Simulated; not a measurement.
Here is a crystal structure:

```cif
data_structure
_symmetry_space_group_name_H-M 'I 4/m m m'
_symmetry_Int_Tables_number 139
_cell_length_a 2.7991
_cell_length_b 2.7991
_cell_length_c 4.2630
_cell_angle_alpha 90.000
_cell_angle_beta 90.000
_cell_angle_gamma 90.000
_cell_volume 33.40
loop_
_atom_site_label
_atom_site_type_symbol
_atom_site_symmetry_multiplicity
_atom_site_Wyckoff_symbol
_atom_site_fract_x
_atom_site_fract_y
_atom_site_fract_z
_atom_site_occupancy
Ti1 Ti 2 a 0.00000 0.00000 0.00000 1
```

> Before looking at a picture, describe the arrangement of atoms.

The element is titanium. It belongs to space group I4/mmm (No. 139) and has a body-centred tetragonal lattice. The cell holds two atoms. Around each Ti lie twelve Ti in a cuboctahedral arrangement at 2.80 to 2.91 Å. The bonds build a three-dimensional framework.

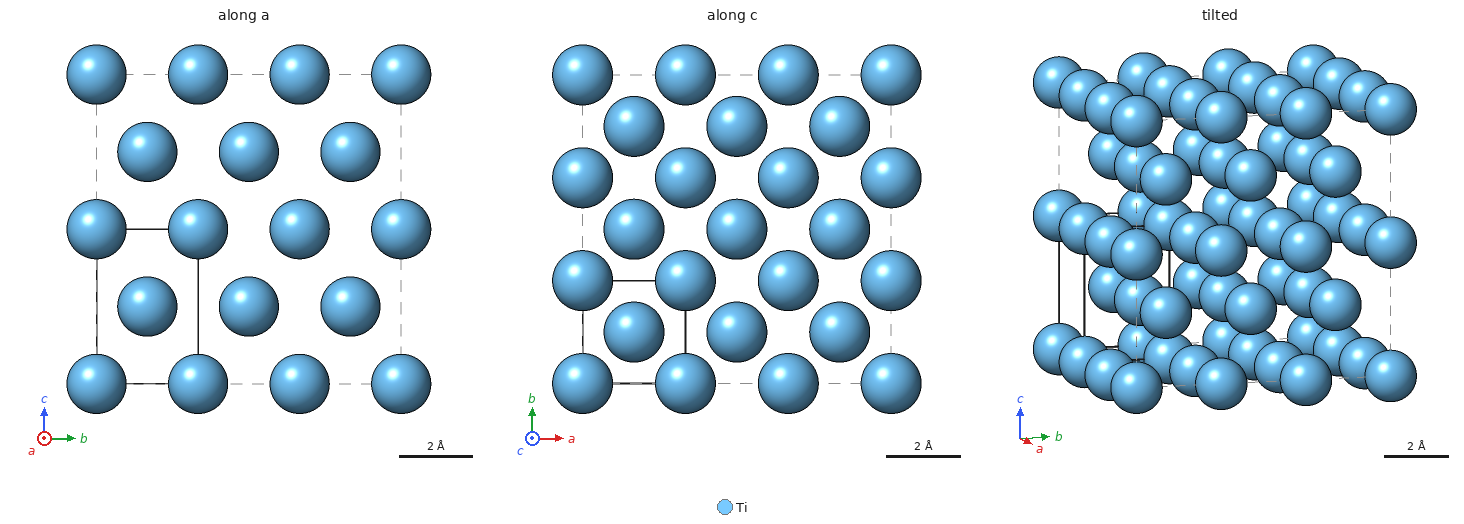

Shown here is a spheres-only view of the crystal, taken along the a axis, along the c axis and slightly off an axis. The solid frame is a single conventional unit cell within a 3×3×2 block.

The initial geometry was a structure as deposited in the Crystallography Open Database. The cell was then strained or its atoms displaced on purpose. A calculation with the program used it as input.

Timing: the PBEsol single point behind this took 3.8 s on one thread of Intel Xeon Platinum 8488C (Sapphire Rapids), with a peak memory of 0.45 GiB. Command: `dft run input.yaml --threads 1 --pin off --max-ram 2560MiB --backend cpu --events-out ev --progress --plain --runs-dir out`. The host was shared with other jobs. The program was a development build.
